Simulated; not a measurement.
This input was run:

```
crystal:
  lattice:
    - [6.2945648854, 0.0, 0.0099970855]
    - [0.0, 3.4380946505, 0.0]
    - [-0.9196563649, 0.0, 13.336538051]
  atoms:
    - { symbol: Te, position: [0.5569705585, 0.75, 0.3475616188] }
    - { symbol: Te, position: [0.4430294415, 0.25, 0.6524383812] }
    - { symbol: Te, position: [0.5873130365, 0.25, 0.1048202631] }
    - { symbol: Te, position: [0.4126869635, 0.75, 0.8951797369] }
    - { symbol: Te, position: [0.0949887788, 0.75, 0.1530076404] }
    - { symbol: Te, position: [0.9050112212, 0.25, 0.8469923596] }
    - { symbol: Te, position: [0.0553413823, 0.25, 0.3948505026] }
    - { symbol: Te, position: [0.9446586177, 0.75, 0.6051494974] }
    - { symbol: Mo, position: [0.3197412641, 0.75, 0.5065339115] }
    - { symbol: Mo, position: [0.6802587359, 0.25, 0.4934660885] }
    - { symbol: Mo, position: [0.1819075597, 0.25, 0.0078673044] }
    - { symbol: Mo, position: [0.8180924403, 0.75, 0.9921326956] }
basis:
  ecutwfc: 420
kpoints:
  mp_grid: { grid: [6, 10, 4] }
  band_path:
    path:
      - [0.0, 0.0, 0.0]
      - [0.0, 0.5, 0.0]
      - [0.0, 0.5, 0.5]
      - [0.0, 0.0, 0.5]
      - [0.0, 0.0, 0.0]
      - [-0.5, 0.0, 0.5]
      - [-0.5, 0.5, 0.5]
      - [0.0, 0.5, 0.0]
      - [-0.5, 0.5, 0.0]
      - [-0.5, 0.0, 0.0]
      - [0.0, 0.0, 0.0]
    npoints: 10
hamiltonian:
  xc: lda
scf:
  occupations: { method: gaussian, width: 0.1 }
  n_extra_bands: 30
output:
  forces: true
  stress: true
  eigenvalues: true
  populations: true
  dos: { projected: true, de: 0.02, nscf_kmesh: { grid: [9, 15, 6] } }
  bader: false
  write_density: true
  write_potential: true
  elf: true
  volumetric_format: npy
```

Launched with:
```bash
dft run input.yaml --threads 2 --pin off --max-ram 5120MiB --backend cpu --events-out ev --progress --plain --runs-dir out
```

What will the band structure and density of states look like? The path is Γ–Z–D–B–Γ–A–E–Z–C2–Y2–Γ.

A metal: bands cross the Fermi level along this path. At Z the nearest levels lie 1.47 eV below and 0.95 eV above the Fermi level. The density of states at the Fermi level isn't well fixed here: it changes fast, and within 0.3 eV it runs from 2.6 to 6.8 per eV and cell. By projected weight, the states within 0.3 eV of the Fermi level are Mo 4d (50 %) and Te 5p (45 %).

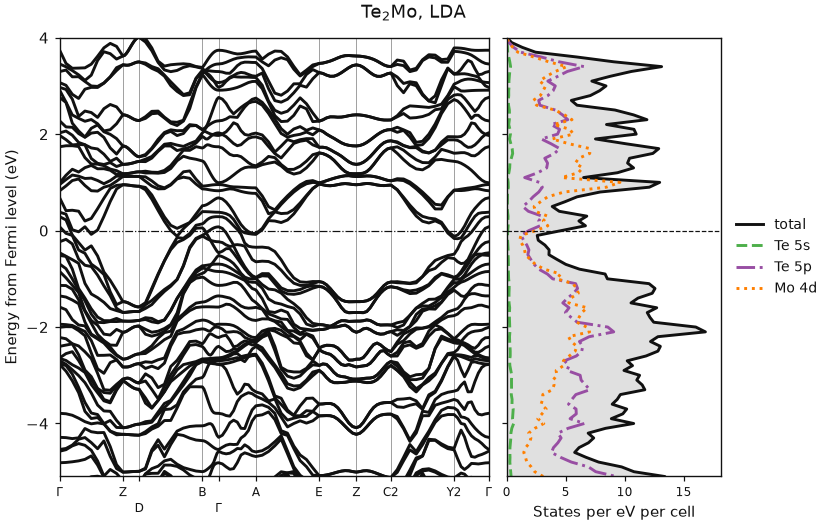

Band structure and density of states. Energies are counted from the Fermi level. The path runs straight from each named point to the next. The partial curves are projected on Löwdin-orthogonalised atomic shells.

Timing: the LDA single point behind this (12 atoms in its input) took 7.3 min of wall time on 2 threads of Arm Neoverse V2, with a peak memory of 4.1 GiB. The host was shared, so the time is rough. The program was a development build.
